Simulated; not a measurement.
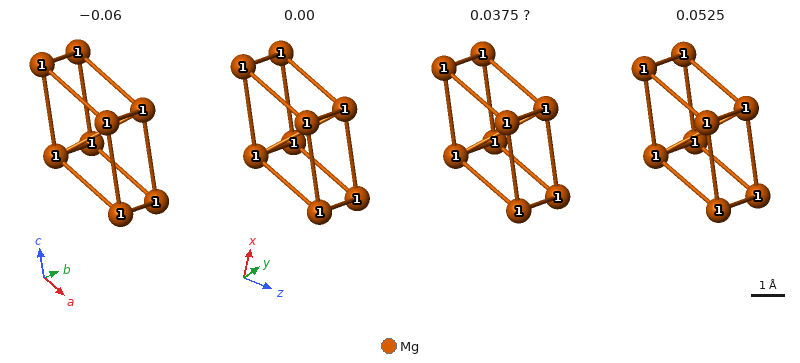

A scan of solid Mg (Im-3m): the cell is strained in shear in the xz plane, with the atoms kept at their fractional coordinates. x, y and z are the Cartesian axes of the input. The picture is a ball-and-stick view of the cell of the calculation, seen slightly off an axis.

Level of theory: DFT PBE, scalar-relativistic, plane waves, PAW. Set-up: plane-wave cutoff 420 eV; k-point mesh 18 × 18 × 18; occupations gaussian; smearing width 0.15 eV; no spin polarisation. Energies (free energies at the smearing named) are counted from the cell as listed in its source, which wasn't relaxed.

```csv
engineering shear strain,energy change (meV/atom)
−0.0600,8.9
−0.0300,2.5
0.0000,0.0
0.0150,0.6
0.0225,1.4
0.0375,?
0.0450,5.3
0.0525,7.0
```

One row is withheld. What is its energy?

A straight line between the two neighbours gives 4.0 meV/atom. A cubic through the four nearest rows (0.0150, 0.0225, 0.0450, 0.0525) gives, with Lagrange weights, (−0.2000)(0.6) + (0.5000)(1.4) + (1.0000)(5.3) + (−0.3000)(7.0) = 3.8 meV/atom. The calculation gives 3.8 meV/atom, so the cubic is right to the digits shown and the straight line 0.2 meV/atom too high.

The whole profile:

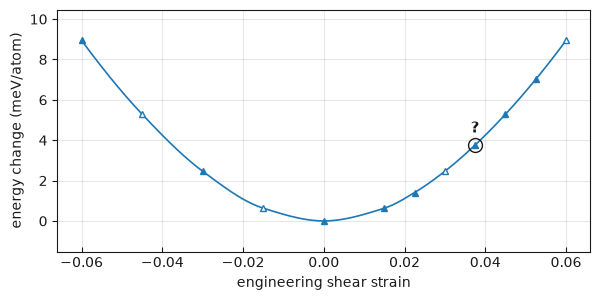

Run times: 8 of the runs behind this (PBE single point) needed 3.6 to 21 s of wall time each (median 16 s), on one thread (processor not recorded). Launch command: `dft run input.yaml --threads 1 --pin off --max-ram 1228MiB --backend cpu --events-out ev --progress --plain --runs-dir out`. The program was a development build.
